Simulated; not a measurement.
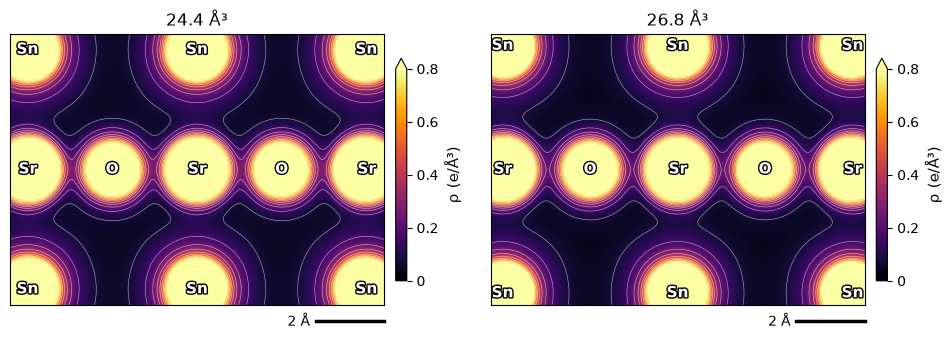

Sr₃SnO. The valence charge density (pseudo) of cells scaled evenly to different volumes (given per atom above each panel), on the (011) plane of each (indices in the axes of the cell below), at one length scale and on one colour scale.

All numbers below come from an electronic-structure code, DFT PBE, scalar-relativistic, plane waves, PAW.

In a PAW calculation such maps are meaningful between the atoms, not at the nuclei.

The largest cell:

```
CELL_PARAMETERS angstrom
5.12000 0.00000 0.00000
0.00000 5.12000 0.00000
0.00000 0.00000 5.12000
ATOMIC_POSITIONS crystal
Sr 0.00000 0.50000 0.50000
Sr 0.50000 0.00000 0.50000
Sr 0.50000 0.50000 0.00000
Sn 0.00000 0.00000 0.00000
O 0.50000 0.50000 0.50000
```

| volume (Å³/atom) | Sr–O contact in the plane (Å) | ρ at its midpoint (e/Å³) | pressure (GPa) | 
| --- | --- | --- | --- |
| 24.37 | 2.479 | 0.286 | 7.4 | 
| 25.20 | 2.507 | ? | ? | 
| 26.84 | 2.560 | 0.238 | 1.5 | 

Estimate the missing row, and compare with the calculation.

Answer. Over the known rows ln ρ falls by 2.27 per Å of Sr–O distance (the line through the two), which gives 0.268 e/Å³ at 2.507 Å; the calculation gives 0.267 e/Å³. For the pressure, a straight line in volume between the neighbouring rows gives 5.4 GPa; the calculation gives 5.1, lower because pressure rises ever faster on compression.

Time and hardware: 3 timed runs behind this (PBE single point; inputs of 5 atoms) took 5.3 to 5.7 s of wall time each, on 2 threads of Arm Neoverse V1. Launch command: `dft run input.yaml --threads 2 --pin off --max-ram 5120MiB --backend cpu --events-out ev --progress --plain --runs-dir out`. The hosts were shared, so the times are rough. The program was a development build.
